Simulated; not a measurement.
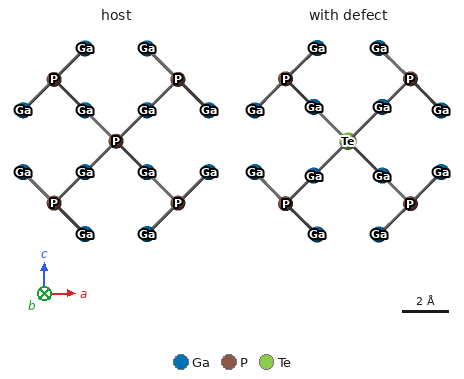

Left: perfect GaP. Right: the same region with one point defect, after relaxing the atoms in a supercell of 54 sites. The picture is a ball-and-stick view of the atoms within 4.6 Å of one point, in a slice 5.0 Å thick across the line of sight, seen along the b axis.

The calculation used DFT, PBE, plane-wave PAW, default files, scalar-relativistic. (plane-wave cutoff 420 eV; k-point mesh 2 × 2 × 2; occupations fermi dirac; smearing width 0.01 eV; no spin polarisation) A uniform background neutralises the charged cell. The axes drawn are those of the host's conventional cell.

Which defect is it?

Answer. A phosphorus atom is replaced by tellurium.

The charge state of the cell is +1.

How does the lattice respond?

Answer. In the host the P atom has 4 Ga at 2.36 Å; the Te atom ends with 4 Ga at 2.62 Å. Of the host's atoms, a gallium atom moves furthest from its site, by 0.26 Å. Relaxing the atoms from the host's sites lowers the energy by 1.76 eV.

Limits of the set-up: the cell is charged, on a uniform background, and energies carry no finite-size correction.

Cost: a run of the calculation behind this (54 atoms in its input) needed 2 min (wall time) on 4 threads of Arm Neoverse V1, with a peak memory of 5.2 GiB. The command was `dft run input.yaml --threads 4 --pin off --max-ram 8192MiB --backend cpu --events-out ev --progress --plain --runs-dir out`. The machine was shared, so the time is rough. The program was a development build.
